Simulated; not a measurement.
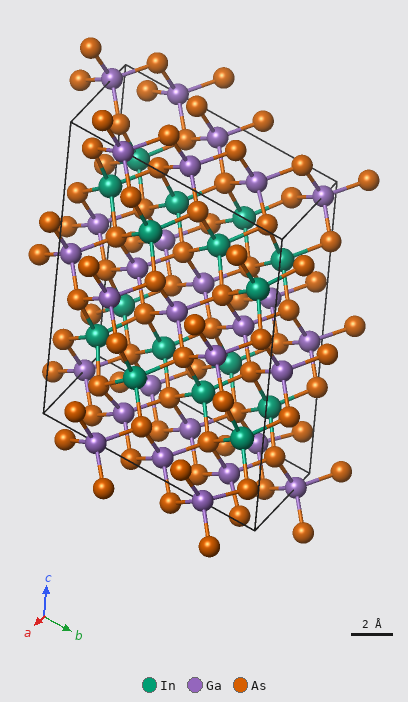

*The structure (ball-and-stick view of the cell of the calculation, seen slightly off an axis; bonded neighbours outside the cell are drawn too). An atom can appear more than once, as a periodic image.*

Near neighbours in the periodic cell (some may lie outside the picture): In has 4 As at 2.65 to 2.69 Å; Ga has 4 As at 2.49 to 2.54 Å; As has 2 Ga at 2.52 to 2.54 Å and 2 In at 2.65 to 2.69 Å; As has 1 Ga at 2.49 Å and 2 In at 2.66 Å.

# In16Ga15As32: single-point calculation (part 1 of 2)

System: In16Ga15As32 (defect cell, 63 atoms in the cell).
Method: DFT PBE, scalar-relativistic, plane waves, PAW, spin-polarised.

The structure derives from a Materials Project entry.

## Input file
```yaml
crystal:
  lattice:
    - [-8.450002, -8.450002, 0.0]
    - [8.450002, -8.450002, 0.0]
    - [0.0, 8.450002, 11.924296]
  atoms:
    - { symbol: In, position: [0.626478184, 0.1268506845, 0.2432575572] }
    - { symbol: In, position: [0.8737528713, 0.3764138132, 0.7492546159] }
    - { symbol: In, position: [0.6337500285, 0.1234598968, 0.7570307678] }
    - { symbol: In, position: [0.8662873061, 0.3665538228, 0.2432138091] }
    - { symbol: In, position: [0.6232257755, 0.633504401, 0.7568989665] }
    - { symbol: In, position: [0.876690866, 0.8766164387, 0.2431916651] }
    - { symbol: In, position: [0.1163680178, 0.1162793921, 0.2431342589] }
    - { symbol: In, position: [0.3753499187, 0.3729505921, 0.7492920004] }
    - { symbol: In, position: [0.6260221258, 0.6271246702, 0.250854726] }
    - { symbol: In, position: [0.8734564954, 0.8838380964, 0.7571212884] }
    - { symbol: In, position: [0.1263184258, 0.1238576667, 0.7492457416] }
    - { symbol: In, position: [0.3735775271, 0.3746133668, 0.2509207687] }
    - { symbol: In, position: [0.1228976221, 0.6254363217, 0.7492285244] }
    - { symbol: In, position: [0.3770498604, 0.8762154109, 0.2509146537] }
    - { symbol: In, position: [0.1244957632, 0.6237063059, 0.2509350899] }
    - { symbol: In, position: [0.3833455107, 0.8733133542, 0.7568453413] }
    - { symbol: Ga, position: [-0.0019552107, 0.2481889701, 0.4962838168] }
    - { symbol: Ga, position: [0.7503719175, 0.0004717742, 0.498681616] }
    - { symbol: Ga, position: [-0.0032757886, 0.2467782518, -0.0033349716] }
    - { symbol: Ga, position: [0.7496179318, 0.5019374773, 0.5015337894] }
    - { symbol: Ga, position: [8.65947e-05, 0.7532717743, 0.0035050587] }
    - { symbol: Ga, position: [0.24995371, 1.64455e-05, 7.91086e-05] }
    - { symbol: Ga, position: [0.4998935672, 0.2500251682, 0.5000748714] }
    - { symbol: Ga, position: [0.7499637534, 0.5000243506, 8.15094e-05] }
    - { symbol: Ga, position: [-0.0001223764, 0.7500787804, 0.5000729355] }
    - { symbol: Ga, position: [0.2517955874, -0.000257942, 0.5015389744] }
    - { symbol: Ga, position: [0.5032300898, 0.2502166634, 0.0035002308] }
    - { symbol: Ga, position: [0.2481385968, 0.4982131179, 0.498580316] }
    - { symbol: Ga, position: [0.4998510526, 0.7498636058, -0.0032863348] }
    - { symbol: Ga, position: [0.2498710135, 0.5000040238, 6.74275e-05] }
    - { symbol: Ga, position: [0.5018413474, 0.7519616812, 0.5038545283] }
    - { symbol: As, position: [0.8157240733, 0.0658530003, 0.3808584922] }
    - { symbol: As, position: [0.8180691726, 0.0681798077, 0.9015810284] }
    - { symbol: As, position: [0.5683850364, 0.3166332473, 0.3841964916] }
    - { symbol: As, position: [0.8177143986, 0.5683626417, 0.8855010833] }
    - { symbol: As, position: [0.3154952367, 0.0675747168, 0.3840805323] }
    - { symbol: As, position: [0.5676099428, 0.3171435593, 0.88549121] }
    - { symbol: As, position: [0.8174355609, 0.5656624201, 0.3840760488] }
    - { symbol: As, position: [0.3182742409, 0.0678355016, 0.8855065766] }
    - { symbol: As, position: [0.582905613, 0.8330352174, 0.9011603908] }
    - { symbol: As, position: [0.0649738072, 0.3150151482, 0.3808191208] }
    - { symbol: As, position: [0.3161327254, 0.5662343539, 0.8833107149] }
    - { symbol: As, position: [0.5680909579, 0.8181910541, 0.3866459775] }
    - { symbol: As, position: [0.0668684375, 0.3169709241, 0.8831596996] }
    - { symbol: As, position: [0.3184142073, 0.5685098212, 0.3866250364] }
    - { symbol: As, position: [0.0671089704, 0.8176400323, 0.8855302405] }
    - { symbol: As, position: [0.0664694047, 0.8185346302, 0.3841582185] }
    - { symbol: As, position: [0.9318720713, 0.4316597255, 0.6135389409] }
    - { symbol: As, position: [0.6824286818, 0.1816539819, 0.6160599315] }
    - { symbol: As, position: [0.9323041054, 0.4316922977, 0.1146542627] }
    - { symbol: As, position: [0.681799412, 0.1668521454, 0.0988707802] }
    - { symbol: As, position: [0.9165848162, 0.9318378087, 0.0987131539] }
    - { symbol: As, position: [0.4334240252, 0.434446984, 0.6160392639] }
    - { symbol: As, position: [0.6821908476, 0.68289904, 0.1146947192] }
    - { symbol: As, position: [0.9315243644, 0.9325753327, 0.616100591] }
    - { symbol: As, position: [0.1815213836, 0.1819995216, 0.613524759] }
    - { symbol: As, position: [0.432882156, 0.4338066879, 0.1169253221] }
    - { symbol: As, position: [0.6842691221, 0.6851745556, 0.6193366131] }
    - { symbol: As, position: [0.1816157584, 0.1823543163, 0.1146562761] }
    - { symbol: As, position: [0.4328457161, 0.9322499308, 0.114710784] }
    - { symbol: As, position: [0.1837309144, 0.6830444237, 0.116984866] }
    - { symbol: As, position: [0.4350188119, 0.934368416, 0.6193104658] }
    - { symbol: As, position: [0.1843293151, 0.6835329154, 0.6159673557] }
magnetization:
  spin_polarized: true
basis:
  ecutwfc: 420
  fft_grid_basis: typed
kpoints:
  mp_grid: { grid: [1, 1, 1] }
hamiltonian:
  xc: pbe
  pseudopotentials: { kind: paw }
scf:
  occupations: { method: gaussian, width: 0.05 }
  n_extra_bands: 23
output:
  forces: true
  stress: false
  eigenvalues: true
  bader: false
  write_density: false
  volumetric_format: npy
  populations: true
  band_densities:
    - { e_range: [-0.25, 0.25] }
    - { e_range: [-1.2, 0.0] }
    - { e_range: [0.0, 1.2] }
    - { e_range: [-0.14, 0.17] }
    - { e_range: [-0.39, -0.33] }
    - { e_range: [0.66, 0.86] }
    - { e_range: [-1.12, -0.57] }
  dos:
    e_range: [-30, 8]
    de: 0.02
    method: { smearing: { sigma: 0.03, scheme: gaussian } }
    projected: { site_lists: { As: [As], Ga: [Ga], In: [In] } }
checkpoint:
  read: start.run
  write: ck
  compress: false
  write_wavefunctions: false
  write_every: 100000
```

Run on 8 threads of Arm Neoverse V2, 24 GiB of memory available, shared host.

Run as:
```bash
dft run input.yaml --threads 8 --pin off --max-ram 16384MiB --backend cpu --events-out ev --progress --plain --runs-dir out
```

## What the program printed
```
Warning: checkpoint.read: spin seed differs: saved 7c95938adccd…, current 4c33a39904eb…; the loaded state replaces the seed-built initial guess (but the starting_ns of a DFT+U solve that opens without the state's occupation matrices), so the run may converge into the producing seed's basin, or, where the symmetry group that follows from this deck's starting moments and starting_ns does not hold the saved magnetisation, lose that magnetisation at its first build. Where atoms have moved since the state was saved, this difference can also decide whether moments are moved with them. A self-consistent run of this deck without the state starts from its starting moments and, under a DFT+U term, its starting_ns
scf.n_extra_bands = 23 over 442 filled bands (N_el = 883.0): the run solves 465 bands
Engine: dft, aarch64-unknown-linux-gnu
Pseudopotentials: kind: paw
Pseudopotential: In, paw, valence charge 13, recommended cutoff 420 eV (normal), In.paw
Pseudopotential: Ga, paw, valence charge 13, recommended cutoff 420 eV (normal), Ga.paw
Pseudopotential: As, paw, valence charge 15, recommended cutoff 420 eV (normal), As.paw
Functional definition: PBE
  parameter kappa = 0.804
  parameter beta = 0.06672455060314922
  exchange = pbe_x(kappa = kappa, mu = beta*pi^2/3)
  correlation = pbe_c(beta = beta)
Crystal: 63 atoms, lattice volume = 1702.850 Å³
Basis set: ecut = 420 eV, 33395 PW (Γ), exchange–correlation on 160×160×200 points (8 copies of the dense FFT grid, shifted against one another)
Bands: 465, of which v1, the nominal top of the filled ones, is band 442 counted from 1 (441 counted from 0)
Symmetry: 1 space group operations
Space group: P1 (ITA 1), of the structure as read, at distance tolerance 1.2e-4 Å
k-points: 1
Non-local potential: In, projectors of the file, l = 0: 2, l = 1: 2, l = 2: 2, l = 3: 2
Non-local potential: Ga, projectors of the file, l = 0: 2, l = 1: 2, l = 2: 3, l = 3: 1
Non-local potential: As, projectors of the file, l = 0: 2, l = 1: 2, l = 2: 3, l = 3: 1
PAW form: soft (Blöchl's): semilocal exchange-correlation on the pseudo side does not see the compensation charge
PAW one-centre angular grid: In, 590 points (default); XC on 64 Gauss nodes
PAW one-centre angular grid: Ga, 590 points (default); XC on 64 Gauss nodes
PAW one-centre angular grid: As, 590 points (default); XC on 64 Gauss nodes
Initial density: read from a saved state, or passed on in memory by an earlier SCF of this step, an earlier step, the calling program or the single point that the run made first
Stability of the state it starts from, as read at its close in the collinear treatment: not read negative (Ritz values of 1 − χ₀K, real part plus size of imaginary part, from 0.15 to 0.23, by its mixing steps under no symmetry); its run was given moments
Initial wavefunctions: pseudopotential atomic-orbital guess
Functional: x = pbe(κ = 0.804, μ = 0.2195149727645171), c = pbe(β = 0.06672455060314922)
iter 1 solved again at ethr=2.02e-7 eV; its pass at ethr=3.10e-3 eV (dr2=1.79e-3 eV) is discarded
SCF iter   1: F=—  HF=-301719.191354 eV  |F-HF|=—  |Δ(HF+E_count)|=         —  Δρ=8.01e-7 (↑8.00e-7 ↓8.01e-7)  dr2=2.21e-8  dr2_m=2.68e-10  M=0.000 μB ∫|m|=0.000 μB  β_m=0.30  ethr=2.02e-7  ⟨swp⟩=3.0  Hψ=5748  notcnv=0
eigensolver tolerance schedule: the retry pair's looser diagonalisation over-reported the residual by 80940.23 of it (diagonalisation noise at an unbounded share of the residual, at the tolerance the schedule requests for it); recorded, not acted on — ethr = c·dr2/N_el stays at c = 1.0e-1
preconditioner: auto → Resta (q_TF=auto, 2.445 Å⁻¹)  ε∞=4.2  [insulator: Δε(μ)=0.142 eV  Ē_g=11.919 eV  σ=0.050 eV  W_gap=0.50  n_scr=436 (ndim 8)  ℏωp=21.4 eV  f_vac=0.098  D(μ)=22.80/eV (n_scr^D=104)  ε∞_Penn≈4.2]
spin=Collinear: Resta preconditioning applied to the charge; magnetization (m = ρ↑ − ρ↓) channel mixes plain (no charge-response kernel on spin).
SCF iter   2: F=—  HF=-301719.191681 eV  |F-HF|=—  |Δ(HF+E_count)|=   3.27e-4  Δρ=3.46e-7 (↑3.46e-7 ↓3.46e-7)  dr2=4.84e-9  dr2_m=1.92e-10  M=0.000 μB ∫|m|=0.000 μB  β_m=0.26  ethr=2.50e-12  ⟨swp⟩=8.0  Hψ=4654  notcnv=0
SCF iter   3: F=-301719.191681 eV  HF=-301719.191681 eV  |F-HF|=1.75e-10  |Δ(HF+E_count)|=   1.16e-9  Δρ=2.50e-7 (↑2.47e-7 ↓2.50e-7)  dr2=2.39e-9  dr2_m=1.62e-10  M=0.000 μB ∫|m|=0.000 μB  ethr=1.00e-12  ⟨swp⟩=1.0  Hψ=2018  notcnv=0
SCF 1 converged in 3 iterations: F = -301719.191681 eV  dr2 = 2.39e-9
  greatest PAW one-centre occupation: 0.999 electrons in one spin orbital (limit 2), on the As atom at site 32 (counted from 0), in its partial waves of l = 2
NSCF: frozen V_eff on 1 k-points
SCF converged after 3 iterations
Magnetization: 0.0003 μB (441.5002 up, 441.4998 down)
Absolute magnetization: 0.0004 μB (∫|ρ↑−ρ↓|, with the PAW one-centre terms)
Spin contamination: 0.0000 ħ² per cell (⟨S²⟩ above its minimum at these occupations)
Per-site moments (μB) at R_I (Å): [(8.625866210127426e-7, 1.097891815413902), (3.4303268996395535e-7, 1.093752545866298), (8.598242764303389e-7, 1.098152572641235), (8.587443355661112e-7, 1.0980984375832836), (8.663579505333104e-7, 1.0978065731802116), (8.632916014554759e-7, 1.0978784223198994), (8.601997396573719e-7, 1.098254672799681), (3.4240952933889115e-7, 1.0938296080025829), (3.4494261942454974e-7, 1.0938113444540238), (8.589640775026287e-7, 1.0982075506449234), (3.417680225930662e-7, 1.0937701407749505), (3.4204716855414565e-7, 1.0937214174808345), (3.45147714357357e-7, 1.0939324611123222), (3.4403432339455785e-7, 1.0937532008124182), (3.40559482920498e-7, 1.0936836168303479), (8.672455039103473e-7, 1.0979462004458809), (-1.280466215618801e-7, 1.0377996516119161), (2.2680002634513748e-7, 1.038488626804202), (-1.905049835108722e-8, 1.026555258516858), (2.2805660597000383e-7, 1.038426348125947), (-1.9140649225960752e-8, 1.0265182320126474), (-2.552072030278437e-7, 1.0396661678461725), (3.4109047774825755e-7, 1.0440889454147138), (-2.565610706915585e-7, 1.0396950061099075), (3.405214345923447e-7, 1.044117102454427), (2.2709853445707676e-7, 1.038375144823792), (-2.533254264820239e-8, 1.026467681973743), (2.2580999496538678e-7, 1.0382835202383398), (-1.8528649854365474e-8, 1.0264002138173096), (2.5792824615314316e-7, 1.0414473198205842), (-1.2893960816731907e-7, 1.0378760308281827), (2.499841388264732e-6, 1.0377996516119161), (1.8082523594760835e-5, 1.026555258516858), (5.252867398476621e-6, 1.0429793306292185), (7.455792125026837e-7, 1.0397424763720962), (5.242142631010406e-6, 1.0427054777266151), (7.385498869951313e-7, 1.0396950061099075), (5.263267259069621e-6, 1.0427293761866083), (7.476056525439956e-7, 1.0398461259372307), (1.829270651129067e-5, 1.0264002138173096), (2.5101995233512474e-6, 1.0378722093355957), (3.436856374529889e-6, 1.0414473198205842), (1.6132812937526551e-6, 1.038488626804202), (3.437353997028728e-6, 1.0415060096695217), (1.6040709818764808e-6, 1.0382835202383398), (7.357448034118203e-7, 1.0396661678461725), (5.233956285410066e-6, 1.0429635580043959), (1.5974230244827186e-6, 1.038426348125947), (5.223020463200057e-6, 1.0428783457148314), (7.409554862414594e-7, 1.0397307753101312), (1.8269167499820547e-5, 1.026467681973743), (1.8146360923747092e-5, 1.0265182320126474), (5.264935033487889e-6, 1.0428798249684013), (7.378282341885494e-7, 1.0397655186887083), (5.231861685203098e-6, 1.042768069248903), (1.6068475940495593e-6, 1.038375144823792), (3.4426341731989876e-6, 1.041604777452526), (2.508703449575121e-6, 1.0379045394097515), (7.309443168716954e-7, 1.0397526398458476), (7.473268785564572e-7, 1.0398467957394084), (3.4396253159373577e-6, 1.041685102759404), (2.501131328338617e-6, 1.0378760308281827), (5.25630583617601e-6, 1.042911891780158)]
Free energy (F): -301719.191681 eV
Harris-Foulkes:  -301719.191681 eV  (|F-HF|=1.75e-10)
Internal energy: -301719.163186 eV  (E = F + TS)
E sigma→0 (E₀):  -301719.177433 eV
Entropy (-TS):   -0.028496 eV (-0.452 meV/atom)
Fermi energy:    7.071363 eV
--- Per-component energies (eV) ---
  E_band       = -10642.766311
  E_kinetic    = 8891.023912
  E_local      = -116731.459020  (includes V_loc(G=0)·N_el)
  E_nonlocal   = -9220.385918
  E_hartree    = 57491.945357
  E_xc         = -6994.672032
  E_vxc        = -4965.324387  (∫ρ·V_xc dr)
  E_paw        = -155038.405494  (= ΣΔE_a)
  E_vpaw       = -3600.501768  (= ΣTr[D̂ρ^β])
  E_aug_tail   = -0.000873  (compensation charges beyond the density's cutoff)
  E_ewald      = -80117.209117
  E_smearing   = -0.028496  (= −TS)
  E_closure    = -0.000000  (closes the sum)
  Σ components = -301719.191681   (vs F -301719.191681, Δ=0.00e0)
```

Cost: the run behind this (63 atoms in its input, 3 SCF iterations) needed 53 s of wall time on 8 threads of Arm Neoverse V2. The machine was shared with other jobs. The program was a development build.
